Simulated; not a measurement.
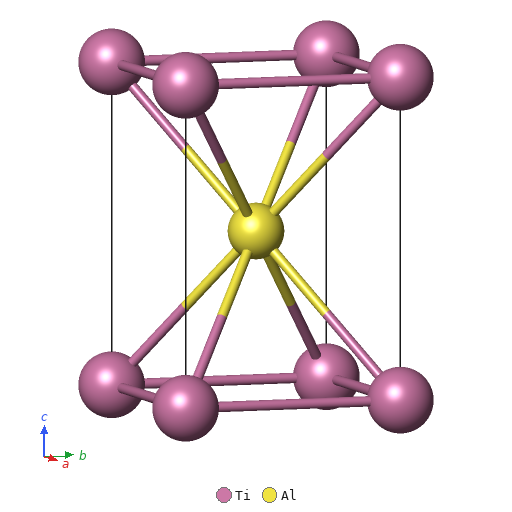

System: TiAl, space group P4/mmm (No. 123). The picture shows the cell.

The given structure:
```xyz
2
Lattice="2.8373 0.0000 0.0000 0.0000 2.8373 0.0000 0.0000 0.0000 4.0591" Properties=species:S:1:pos:R:3 pbc="T T T"
Ti    0.0000    0.0000    0.0000
Al    1.4186    1.4186    2.0295
```

Calculation: all atoms of one element of a crystal moved along a line, all else fixed, by plane-wave density functional theory with PAW datasets, free energies less that of the undisturbed cell; scalar-relativistic. Level: r2SCAN, no spin polarisation.

| setting | value |
| --- | --- |
| wave cutoff | 500 eV |
| k mesh | 16×16×12 |
| occupations | Gaussian |
| smearing width | 0.15 eV |
| k shift | (0, 0, 0) (mesh steps) |
| start | as given |
| moved element | Al |
| direction | (−1, 0, 0) (Cartesian unit vector) |

The points at displacement −0.075, −0.025, 0.05 and 0.1 follow from computed ones by symmetry.

Describe the result: the energy change against displacement. The displacement takes the values −0.1000, −0.0750, −0.0500, −0.0250, 0.0000, 0.0125, 0.0250, 0.0375, 0.0500, 0.0625, 0.0750, 0.0875, 0.1000 Å.

The energy change is 0.0238 eV/cell at displacement −0.1000 Å and 0.0238 eV/cell at 0.1000 Å; the lowest computed point is at displacement 0.0000 Å (0.0000 eV/cell), and no other minimum shows. The harmonic force constant k (E = k x²/2 near the start) is 4.77 eV/Å².

```json
{"displacement (Å)": "-0.1000", "energy change (eV/cell)": "0.0238"}
{"displacement (Å)": "-0.0750", "energy change (eV/cell)": "0.0134"}
{"displacement (Å)": "-0.0500", "energy change (eV/cell)": "0.0060"}
{"displacement (Å)": "-0.0250", "energy change (eV/cell)": "0.0015"}
{"displacement (Å)": "0.0000", "energy change (eV/cell)": "0.0000"}
{"displacement (Å)": "0.0125", "energy change (eV/cell)": "0.0004"}
{"displacement (Å)": "0.0250", "energy change (eV/cell)": "0.0015"}
{"displacement (Å)": "0.0375", "energy change (eV/cell)": "0.0033"}
{"displacement (Å)": "0.0500", "energy change (eV/cell)": "0.0060"}
{"displacement (Å)": "0.0625", "energy change (eV/cell)": "0.0093"}
{"displacement (Å)": "0.0750", "energy change (eV/cell)": "0.0134"}
{"displacement (Å)": "0.0875", "energy change (eV/cell)": "0.0182"}
{"displacement (Å)": "0.1000", "energy change (eV/cell)": "0.0238"}
```

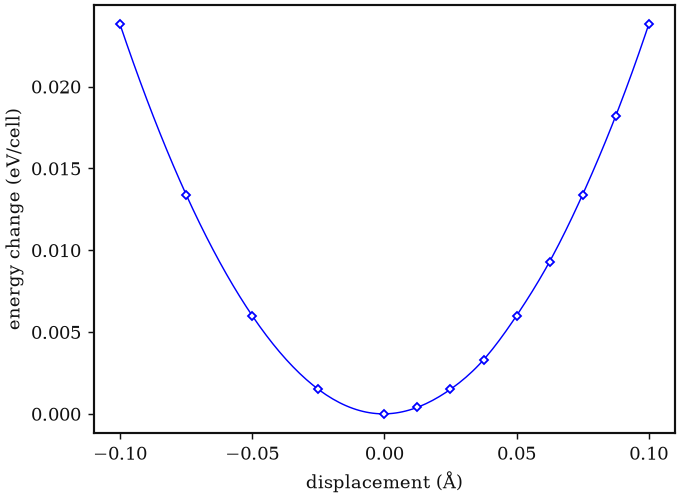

Keep in mind: reference crystal is not relaxed.

Cost: 9 of the runs behind this (r2SCAN single point; inputs of 2 atoms) took 20 s to 2 min of wall time each (median 90 s), on one thread of Arm Neoverse V2 or Intel Xeon at 2.5 GHz (Skylake/Cascade Lake). Launch command: `dft run input.yaml --threads 1 --pin off --max-ram 2560MiB --backend cpu --events-out ev --progress --plain --runs-dir out`. The hosts were shared, so the times are rough. The program was a development build.
